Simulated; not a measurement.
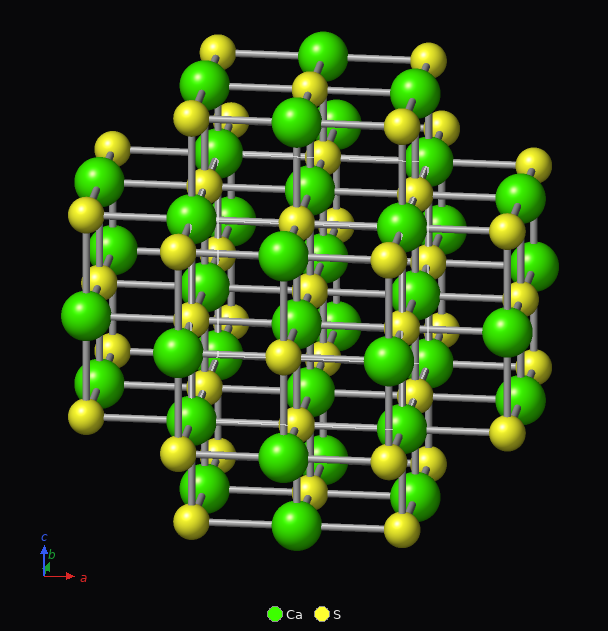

The figure gives a ball-and-stick picture of the atoms, viewed from a general direction. The box is the conventional unit cell; atoms on or close to its faces, edges and corners are drawn wherever they repeat. Atoms of adjacent cells appear where they bond to atoms in the box.

CaS, space group Fm-3m (No. 225), a = 5.70 Å, b = 5.70 Å, c = 5.70 Å, α = 90.00°, β = 90.00°, γ = 90.00°.

Electronic-structure method: G0W0 on PBE, plane waves, PAW. Parameters: a kinetic-energy cutoff of 420 eV, k-points about 0.32 Å⁻¹ apart, no spin polarisation.

Does it come out as a metal, or with a gap?

Answer. A semiconductor with a GW gap of 4.08 eV on the k-mesh; by the Kohn–Sham levels that the GW step starts from, with a gap of 2.36 eV, indirect; the smallest direct gap is 3.17 eV.

The model was built from a structure listed in the Materials Project. Earlier steps of the study may have refined or changed the cell and positions. A calculation with the program used it as input.

Run time: the run behind this (2 atoms in its input) needed 14 s (wall time) on one NVIDIA H100 GPU, with 2 threads of AMD EPYC 7R13 (Zen 3). The host was shared, and the program was a development build.
